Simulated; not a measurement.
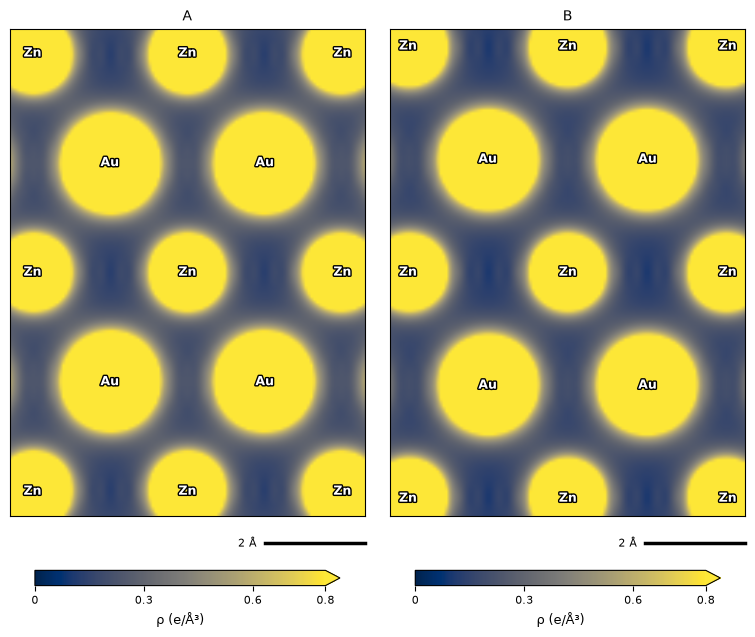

ZnAu. The valence electron density of two cells that differ in size, on the (011̄) plane of each (indices in the axes of the calculation cell), at one length scale and on one colour scale; one has 14.7 and the other 16.2 Å³ an atom.

All numbers below come from DFT PBE, scalar-relativistic, plane waves, PAW.

The larger cell:

```
CELL_PARAMETERS angstrom
3.18670 0.00000 0.00000
0.00000 3.18670 0.00000
0.00000 0.00000 3.18670
ATOMIC_POSITIONS crystal
Zn 0.50000 0.50000 0.50000
Au 0.00000 0.00000 0.00000
```

The smaller cell: a = 3.088 Å, b = 3.088 Å, c = 3.088 Å, α = 90.00°, β = 90.00°, γ = 90.00°.

Which is the denser cell? Describe the effect of the change.

Panel A is the smaller cell, by 9 % in volume. From the larger cell to the smaller, the shortest Zn–Au contact goes from 2.76 to 2.67 Å, and the density at its midpoint from 0.28 to 0.32 e/Å³; the pressure goes from 0.0 to 14 GPa.

Time and hardware: of two timed runs behind this (PBE single point; inputs of 2 atoms), the shorter needed 5.4 s of wall time and the longer 25 s, on one thread of Arm Neoverse V1. The hosts were shared with other jobs. The program was a development build.
